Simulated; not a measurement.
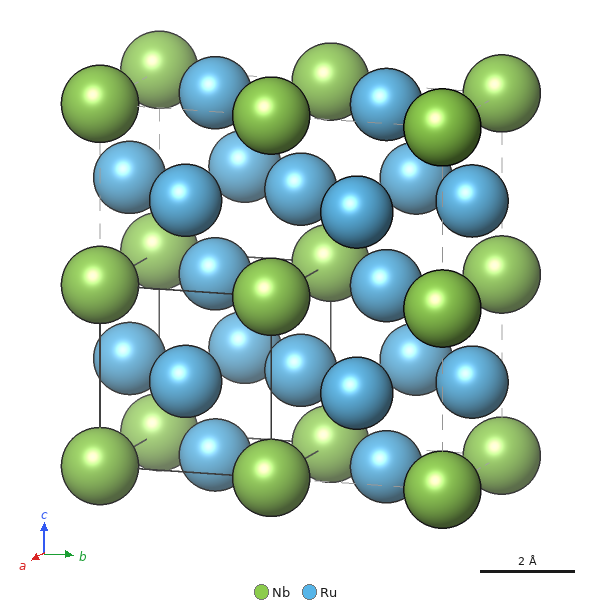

A spheres-only rendering, viewed slightly off an axis. The unit cell (solid box) is repeated to 1×2×2 cells. Cell: a = 3.880 Å, b = 3.880 Å, c = 3.958 Å, α = 90.00°, β = 90.00°, γ = 90.00°.

What can be read from this drawing?

The structure is one of NbRu3. Strictly the space group is P4/mmm (No. 123, within 0.01 Å). It is a distorted form of a primitive cubic structure, space group Pm-3m (No. 221) within 0.25 Å: Cu₃Au (L1₂) type. There are 4 atoms in the cell: 1 Nb, 3 Ru. Nb is coordinated by twelve Ru in a cuboctahedral arrangement at about 2.7 Å. Ru is coordinated by eight Ru and four Nb in a cuboctahedral arrangement (about 2.8 Å to Ru, 2.8 Å to Nb).

The model was built from a structure as deposited in the Crystallography Open Database. The cell was then strained or its atoms displaced on purpose. It went into a calculation with the program.

At this level of theory the run's own cell isn't at rest (stretched, at -16 GPa), so its distances can differ from those at equilibrium, the more so the softer the solid.

The run behind this (4 atoms in its input) took 10 s on one thread of Arm Neoverse V1, with a peak memory of 0.44 GiB. The command was `dft run input.yaml --threads 1 --pin off --max-ram 4096MiB --backend cpu --events-out ev --progress --plain --runs-dir out`. The host was shared, and the program was a development build.
